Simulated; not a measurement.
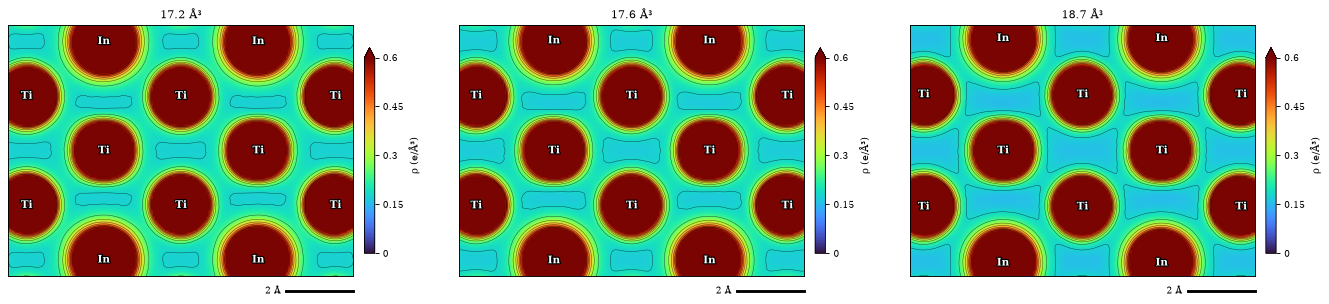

Ti₃In. The valence charge density (pseudo) of cells scaled evenly to different volumes (given per atom above each panel), on the (11̄0) plane of each (indices in the axes of the cell below), at one length scale and on one colour scale.

A structure from a database of computed crystals, not necessarily the ambient phase.

Theory: Kohn-Sham DFT of a periodic cell, PBEsol, built-in PAW.

In a PAW calculation such maps are meaningful between the atoms, not at the nuclei.

The largest cell:

```xyz
4
Lattice="0.0000 3.3862 3.3862 3.3862 0.0000 3.3862 3.3862 3.3862 0.0000" Properties=species:S:1:pos:R:3 pbc="T T T"
In    3.3862    3.3862    3.3862
Ti    1.6931    1.6931    1.6931
Ti    0.0000    0.0000    0.0000
Ti    5.0793    5.0793    5.0793
```

| volume (Å³/atom) | Ti–In contact in the plane (Å) | ρ at its midpoint (e/Å³) | pressure (GPa) | 
| --- | --- | --- | --- |
| 17.22 | 2.817 | 0.232 | 1.3 | 
| 17.58 | 2.837 | 0.225 | −1.1 | 
| 18.68 | 2.895 | 0.208 | −7.1 | 
| 19.05 | 2.914 | ? | ? | 
| 19.41 | 2.933 | 0.197 | −10.2 | 

**Estimate the missing row, and compare with the calculation.**

Over the known rows ln ρ falls by 1.40 per Å of Ti–In distance (a least-squares line), which gives 0.202 e/Å³ at 2.914 Å; the calculation gives 0.202 e/Å³. For the pressure, a straight line in volume between the neighbouring rows gives −8.7 GPa; the calculation gives −8.7.

Run times: 5 timed runs behind this (PBEsol single point; inputs of 4 atoms) took 4.2 to 5.2 s of wall time each (median 5 s), on one thread of Intel Xeon at 2.3 GHz. Launch command: `dft run input.yaml --threads 1 --pin off --max-ram 3584MiB --backend cpu --events-out ev --progress --plain --runs-dir out`. The hosts were shared, and the program was a development build.
